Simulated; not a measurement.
The coordinates of a crystal:

```cif
data_structure
_symmetry_space_group_name_H-M 'P 1'
_symmetry_Int_Tables_number 1
_cell_length_a 3.2630
_cell_length_b 3.2630
_cell_length_c 15.6078
_cell_angle_alpha 90.000
_cell_angle_beta 90.000
_cell_angle_gamma 120.000
_cell_volume 143.91
loop_
_atom_site_label
_atom_site_type_symbol
_atom_site_fract_x
_atom_site_fract_y
_atom_site_fract_z
_atom_site_occupancy
Mg1 Mg 0.00000 0.00000 0.00000 1
Mg2 Mg 0.66667 0.33333 0.81356 1
Mg3 Mg 0.66667 0.33333 0.50000 1
Mg4 Mg 0.66667 0.33333 0.18644 1
Cu1 Cu 0.00000 0.00000 0.65711 1
Cu2 Cu 0.00000 0.00000 0.34289 1
```

What would you see if this were drawn?

Answer. Composition: Mg$_{2}$Cu. The symmetry is that of P-6m2 (No. 187), on a primitive hexagonal lattice. In the cell are 4 Mg, 2 Cu, which makes 2 formula units.

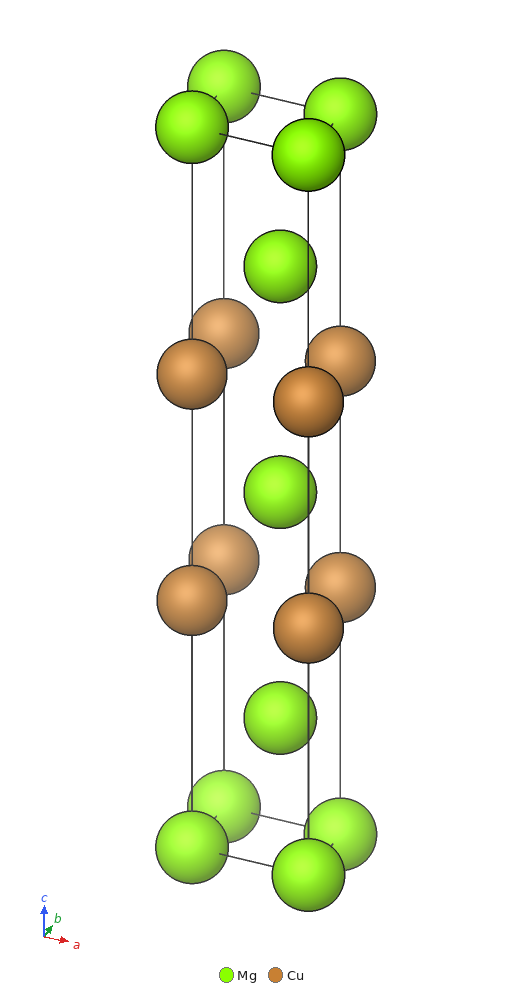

A spheres-only rendering, viewed slightly off an axis. Lines trace the edges of the conventional unit cell.

It derives from a structure listed in the Materials Project, with elements exchanged, so it need not be a known form of the compound. The cell was then strained or its atoms displaced on purpose. It was run through an electronic-structure code as a DFT input.

At this level of theory the cell isn't at rest (stretched, at -8 GPa), so its distances can differ from those at equilibrium, the more so the softer the solid.

Cost: the PBE single point behind this (6 atoms in its input) took 58 s on one thread (processor not recorded). The program was a development build.
